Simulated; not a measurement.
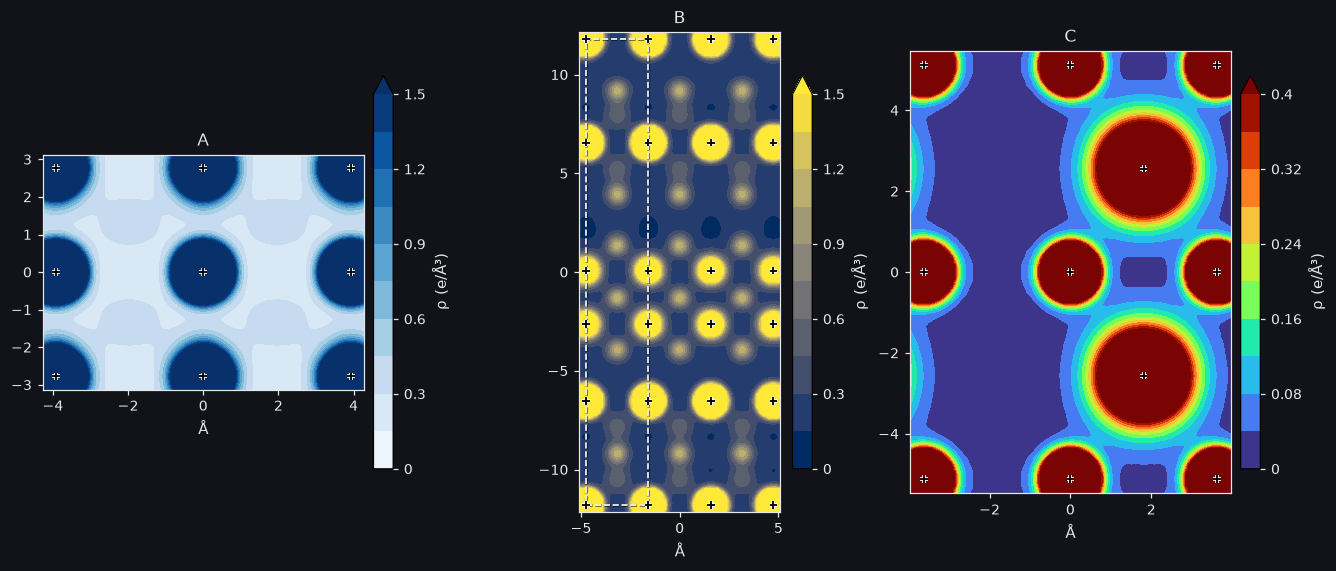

The valence charge density (pseudo) of 3 systems, each on a plane through atoms (crosses mark nuclei in the plane).

The calculation used DFT PBEsol, scalar-relativistic, plane waves, PAW.

System 1: Na₂Te, the (110) plane of the conventional cell. Space group Fm-3m.

```
Na Te
1.0
     7.24551    0.00000    0.00000
     0.00000    7.24551    0.00000
     0.00000    0.00000    7.24551
Na Te
8 4
Direct
  0.25000 0.25000 0.25000
  0.75000 0.75000 0.25000
  0.75000 0.25000 0.75000
  0.25000 0.75000 0.75000
  0.75000 0.25000 0.25000
  0.25000 0.75000 0.25000
  0.25000 0.25000 0.75000
  0.75000 0.75000 0.75000
  0.00000 0.00000 0.00000
  0.50000 0.50000 0.00000
  0.50000 0.00000 0.50000
  0.00000 0.50000 0.50000
```

System 2: HfIr₃, the (101) plane of the conventional cell. Space group Pm-3m; computed without spin polarisation.

```
CELL_PARAMETERS angstrom
3.92368 0.00000 0.00000
0.00000 3.92368 0.00000
0.00000 0.00000 3.92368
ATOMIC_POSITIONS crystal
Hf 0.00000 0.00000 0.00000
Ir 0.00000 0.50000 0.50000
Ir 0.50000 0.00000 0.50000
Ir 0.50000 0.50000 0.00000
```

System 3: Hf₃N₂, the (010) plane of the conventional cell. Space group R3m; a cell that goes back to a database of computed crystals (as listed there, or changed since), not necessarily the ambient phase.

```cif
data_structure
_symmetry_space_group_name_H-M 'P 1'
_symmetry_Int_Tables_number 1
_cell_length_a 3.1633
_cell_length_b 3.1633
_cell_length_c 23.5970
_cell_angle_alpha 90.000
_cell_angle_beta 90.000
_cell_angle_gamma 120.000
_cell_volume 204.48
loop_
_atom_site_label
_atom_site_type_symbol
_atom_site_fract_x
_atom_site_fract_y
_atom_site_fract_z
_atom_site_occupancy
Hf1 Hf 0.66667 0.33333 0.33257 1
Hf2 Hf 0.33333 0.66667 0.66590 1
Hf3 Hf 0.00000 0.00000 0.99923 1
Hf4 Hf 0.66667 0.33333 0.11034 1
Hf5 Hf 0.33333 0.66667 0.44367 1
Hf6 Hf 0.00000 0.00000 0.77701 1
Hf7 Hf 0.00000 0.00000 0.22261 1
Hf8 Hf 0.66667 0.33333 0.55594 1
Hf9 Hf 0.33333 0.66667 0.88928 1
N1 N 0.33333 0.66667 0.05414 1
N2 N 0.00000 0.00000 0.38747 1
N3 N 0.66667 0.33333 0.72080 1
N4 N 0.33333 0.66667 0.16925 1
N5 N 0.00000 0.00000 0.50258 1
N6 N 0.66667 0.33333 0.83592 1
```

Question: Match each panel to its system.

Answer: Panel A is system 2, HfIr₃: the plane holds Hf and Ir. Hf–Ir (2.77 Å): the density is about 0.36 e/Å³ at the midpoint. Panel B is system 3, Hf₃N₂: the plane holds Hf and N. Hf–Hf (3.16 Å): ρ at the midpoint is about 0.2 e/Å³. Panel C is system 1, Na₂Te: the plane holds Na and Te. Na–Te (3.14 Å): ρ at the midpoint is about 0.16 e/Å³, with its minimum of 0.08 e/Å³ about 1.2 Å from Na.

Run times: 3 timed runs behind this (PBEsol cell relaxation; inputs of 3 to 5 atoms) took 10 s to 14 min of wall time each, on one thread of various Arm Neoverse and Intel Xeon processors. Launch command: `dft run input.yaml --threads 1 --pin off --max-ram 2560MiB --backend cpu --events-out ev --progress --plain --runs-dir out`. The hosts were shared, so the times are rough. The program was a development build.
